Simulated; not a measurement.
# Energy of CoSi2 along a shift of atoms along one path

System: CoSi2 (R-3m, 3 atoms in the cell).
Method: DFT PBE, scalar-relativistic, plane waves, PAW, no spin polarisation.

The 9 runs differ only in the geometry, by a shift of atoms along one path in a fixed cell. The shift s is measured from run 5: Si3 moves along the Cartesian direction (0.58, 0.58, 0.58), and Si2 with it in fixed proportion. The structure derives from an entry of the Crystallography Open Database.

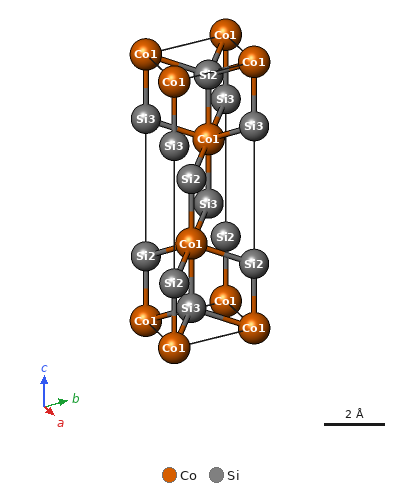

Figure 1. The structure of run 5 (ball-and-stick view of the cell 3 times as large as that of the calculation, set on its symmetry axes, seen slightly off an axis; atoms are numbered from 1 in the order of the input). An atom can appear more than once, as a periodic image.

## Input of run 5
```yaml
crystal:
  lattice:
    - [0.0, 2.6799390597, 2.6799390597]
    - [2.6799390597, 0.0, 2.6799390597]
    - [2.6799390597, 2.6799390597, 0.0]
  atoms:
    - { symbol: Co, position: [0.0, 0.0, 0.0] }
    - { symbol: Si, position: [0.2419212211, 0.2419212211, 0.2419212211] }
    - { symbol: Si, position: [0.7580787789, 0.7580787789, 0.7580787789] }
basis:
  ecutwfc: 420
kpoints:
  mp_grid: { grid: [16, 16, 16] }
hamiltonian:
  xc: pbe
scf:
  occupations: { method: gaussian, width: 0.15 }
output:
  forces: true
  stress: true
  eigenvalues: true
```

Command:
```bash
dft run input.yaml --threads 2 --pin off --max-ram 5120MiB --backend cpu --events-out ev --progress --plain --runs-dir out
```

Lattice vectors (Å) and fractional positions of run 5:
```
   0.000000    2.679939    2.679939
   2.679939    0.000000    2.679939
   2.679939    2.679939    0.000000
Co  0.000000  0.000000  0.000000
Si  0.241921  0.241921  0.241921
Si  0.758079  0.758079  0.758079
```

Run 2 differs from it as follows:
```diff
-    - { symbol: Si, position: [0.2419212211, 0.2419212211, 0.2419212211] }
-    - { symbol: Si, position: [0.7580787789, 0.7580787789, 0.7580787789] }
+    - { symbol: Si, position: [0.2742363367, 0.2742363367, 0.2742363367] }
+    - { symbol: Si, position: [0.7257636633, 0.7257636633, 0.7257636633] }
```

## Results, with one run withheld

| run | shift s of Si3 (Å) | free energy per atom, from the lowest run given (meV) | pressure (GPa) | force along the path (eV/Å) |
| --- | --- | --- | --- | --- |
| 1 | −0.3750 | 247.68 | 10.83 | 4.793 |
| 2 | −0.3000 | ? | ? | ? |
| 3 | −0.2250 | 54.82 | 3.19 | 2.800 |
| 4 | −0.1500 | 0.00 | 0.85 | 1.530 |
| 5 | 0.0000 | 1.89 | 0.94 | −1.745 |
| 6 | 0.0750 | 70.64 | 3.87 | −3.846 |
| 7 | 0.1500 | 198.93 | 8.91 | −6.524 |
| 8 | 0.1875 | 290.27 | 12.26 | −8.120 |
| 9 | 0.2250 | 402.60 | 16.19 | −9.878 |

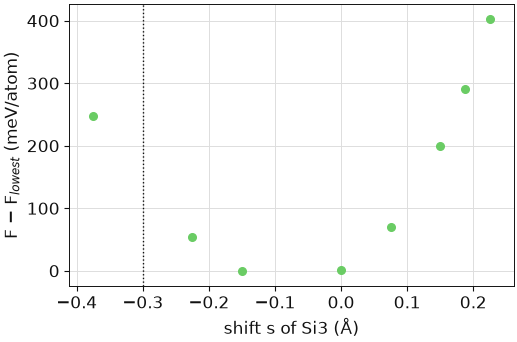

Figure 2. Free energy per atom of the runs given; the dotted line marks run 2.

Estimate the energy of run 2 from the others.

A cubic polynomial in the coordinate, fitted to the 8 runs given, misses them by at most 3.27 meV per atom. With x = s + 0.0141, it reads F = −9.0245 + 479.45 x + 4407.9 x² + 3084.9 x³ (meV per atom). At run 2 it gives 142.11 meV per atom, and the run itself gives 138.84. The slope of the fit gives a force −dF/ds of 3.854 eV/Å along the path (summed over the atoms that move), and the printed forces give 3.890 eV/Å. The fit has its minimum at s = −0.0720 Å. The fit misses that run by 3.27 meV per atom.

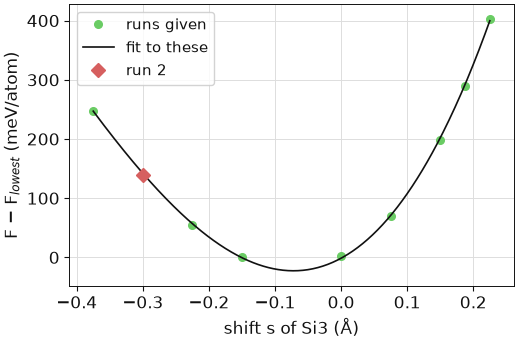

Figure 3. The fit and the withheld run.

## Output, shortened to warnings, some set-up lines, iterations and results (run 2)
```
Basis set: ecut = 420 eV, 749 PW (Γ), exchange–correlation on 54×54×54 points (8 copies of the dense FFT grid, shifted against one another)
Symmetry: 12 space group operations
k-points: 417 of 4096
Initial density: superposition of atomic densities (neutral atoms: chi_scale 0, normalization atom), corrected by the library's trained network
[...]
SCF iter   1: F=—  HF=-6398.707229 eV  |F-HF|=—  |Δ(HF+E_count)|=         —  Δρ=5.86e-3  dr2=7.26e-3  ethr=1.77e-3  ⟨swp⟩=5.0  Hψ=36881  notcnv=0
SCF iter   2: F=—  HF=-6398.706155 eV  |F-HF|=—  |Δ(HF+E_count)|=   1.07e-3  Δρ=2.91e-3  dr2=2.68e-3  ethr=2.91e-5  ⟨swp⟩=1.8  Hψ=10930  notcnv=0
SCF iter   3: F=—  HF=-6398.705847 eV  |F-HF|=—  |Δ(HF+E_count)|=   3.07e-4  Δρ=9.71e-4  dr2=2.37e-4  ethr=1.07e-5  ⟨swp⟩=2.1  Hψ=9673  notcnv=0
SCF iter   4: F=—  HF=-6398.705856 eV  |F-HF|=—  |Δ(HF+E_count)|=   8.68e-6  Δρ=2.90e-4  dr2=4.89e-5  ethr=9.46e-7  ⟨swp⟩=2.6  Hψ=10962  notcnv=0
SCF iter   5: F=—  HF=-6398.705874 eV  |F-HF|=—  |Δ(HF+E_count)|=   1.82e-5  Δρ=9.92e-5  dr2=4.90e-6  ethr=1.96e-7  ⟨swp⟩=2.6  Hψ=10432  notcnv=0
SCF iter   6: F=—  HF=-6398.705877 eV  |F-HF|=—  |Δ(HF+E_count)|=   2.33e-6  Δρ=9.28e-5  dr2=2.93e-6  ethr=1.96e-8  ⟨swp⟩=2.0  Hψ=10442  notcnv=0
SCF iter   7: F=-6398.705877 eV  HF=-6398.705877 eV  |F-HF|=5.20e-8  |Δ(HF+E_count)|=   3.83e-7  Δρ=1.74e-5  dr2=9.65e-8  ethr=4.00e-10  ⟨swp⟩=4.2  Hψ=31140  notcnv=0
SCF 1 converged in 7 iterations: F = -6398.705877 eV  dr2 = 9.65e-8
SCF converged after 7 iterations
Free energy (F): -6398.705877 eV
Harris-Foulkes:  -6398.705877 eV  (|F-HF|=5.20e-8)
Internal energy: -6398.694283 eV  (E = F + TS)
E sigma→0 (E₀):  -6398.700080 eV
Entropy (-TS):   -0.011594 eV (-3.865 meV/atom)
Fermi energy:    12.978964 eV
--- Per-component energies (eV) ---
  E_band       = -285.970776
  E_kinetic    = 549.087110
  E_local      = -4111.722652  (includes V_loc(G=0)·N_el)
  E_nonlocal   = 502.820989
  E_hartree    = 1788.395167
  E_xc         = -274.498419
  E_vxc        = -305.748507  (∫ρ·V_xc dr)
  E_paw        = -2542.228419  (= ΣΔE_a)
  E_vpaw       = -497.214448  (= ΣTr[D̂ρ^β])
  E_aug_tail   = 0.000077  (compensation charges beyond the density's cutoff)
  E_ewald      = -2310.548137
  E_smearing   = -0.011594  (= −TS)
  E_closure    = -0.000000  (closes the sum)
  Σ components = -6398.705877   (vs F -6398.705877, Δ=0.00e0)
--- Forces (eV/Å), atoms counted from 1 ---
  atom   1  Co     0.00000000    -0.00000000    -0.00000000
  atom   2  Si    -1.12297582    -1.12297582    -1.12297582
  atom   3  Si     1.12297582     1.12297582     1.12297582
  max |Σ_I F_I| component: 4.44e-16 eV/Å
--- Stress (GPa, compression-positive) ---
        6.637952      -7.847322      -7.847322
       -7.847322       6.637952      -7.847322
       -7.847322      -7.847322       6.637952
  P = ⅓ Tr σ = 6.6380 GPa (66.380 kbar)
```

Notes: The run has no spin polarisation, so a magnetic state may lie lower.

Time and hardware: 9 timed runs behind this (PBE single point; inputs of 3 atoms) took 16 to 18 s of wall time each (median 17 s), on 2 threads of Intel Xeon at 2.5 GHz (Skylake/Cascade Lake). The hosts were shared with other jobs. The program was a development build.
